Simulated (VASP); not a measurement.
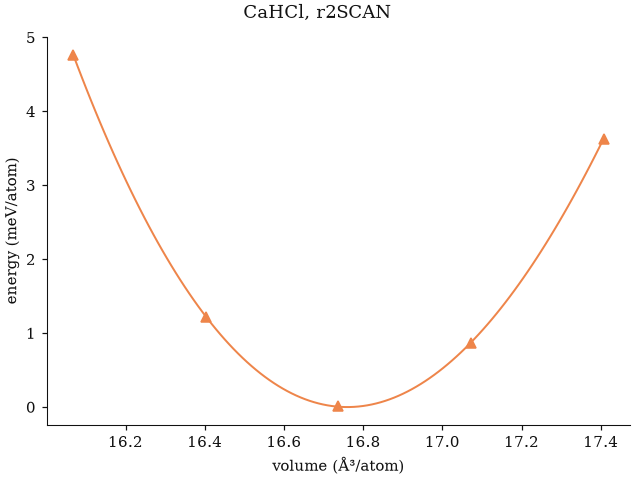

The plot gives the computed energy against volume for CaHCl, space group P4/nmm (No. 129).

Starting cell:
```
CELL_PARAMETERS angstrom
3.81779 0.00000 0.00000
0.00000 3.81779 0.00000
0.00000 0.00000 6.88995
ATOMIC_POSITIONS crystal
Ca 0.50000 0.00000 0.80791
Ca 0.00000 0.50000 0.19209
Cl 0.50000 0.00000 0.34756
Cl 0.00000 0.50000 0.65244
H 0.50000 0.50000 0.00000
H 0.00000 0.00000 0.00000
```

Calculation (VASP 6.6.1): plane-wave DFT, no spin polarisation; energies at scaled volumes of the given cell, shape and fractions fixed, counted from the fit's minimum, third-order Birch-Murnaghan fit. Level: r2SCAN.

```
       setting                                 value
        k mesh                                 6×6×4
   occupations                              Gaussian
smearing width                               0.02 eV
    potentials  VASP PAW PBE potentials, recommended
   wave cutoff                                520 eV
```

From this curve and the settings, what does the calculation give for the pressure at the same points?

The pressure falls from 2.13 GPa at volume 16.07 Å³/atom to −1.68 GPa at 17.41 Å³/atom, and changes sign near 16.72 Å³/atom.

```json
{"volume (Å³/atom)": "16.07", "pressure (GPa)": "2.13"}
{"volume (Å³/atom)": "16.40", "pressure (GPa)": "0.99"}
{"volume (Å³/atom)": "16.74", "pressure (GPa)": "-0.06"}
{"volume (Å³/atom)": "17.07", "pressure (GPa)": "-1.02"}
{"volume (Å³/atom)": "17.41", "pressure (GPa)": "-1.68"}
```

Keep in mind: the atomic fractions, and in a volume scan the shape, are frozen while scaling, which makes layered, chain and framework solids too stiff.

Cost: 6 timed runs behind this (r2SCAN equation of state; inputs of 6 atoms) needed 79 s to 8.1 min of wall time each (median 1.7 min), on 2 MPI ranks of Intel Xeon 6975P-C (Granite Rapids). Launch command: `mpirun -np 2 vasp_std > vasp.out`. The hosts were shared with other jobs.
